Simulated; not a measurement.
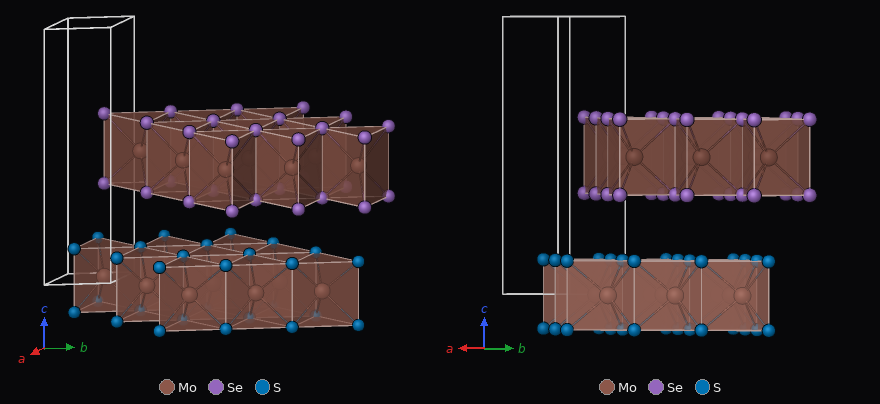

Polyhedra are drawn about Mo (bonds: Mo–S below 2.7 Å and Mo–Se below 2.8 Å); other atoms are plain spheres. Two views of the same piece.

MoSeS (space group P-6m2, No. 187). Coordinates: the end point of a relaxation with the program, DFT PBE+D3(BJ), scalar-relativistic, plane waves, PAW.

What figure surrounds each Mo atom, and what does it share with the other drawn polyhedra?

Mo(1c): MoS6 trigonal prism, sharing edges with six neighbours; Mo(1f): MoSe6 trigonal prism, sharing edges with six neighbours.

What is the connectivity of the polyhedra: isolated, groups, chains, layers or framework?

They form layers of edge-sharing trigonal prisms parallel to (001).

How far apart are the centres of linked polyhedra?

Centre to centre across a shared edge: 3.21 Å.
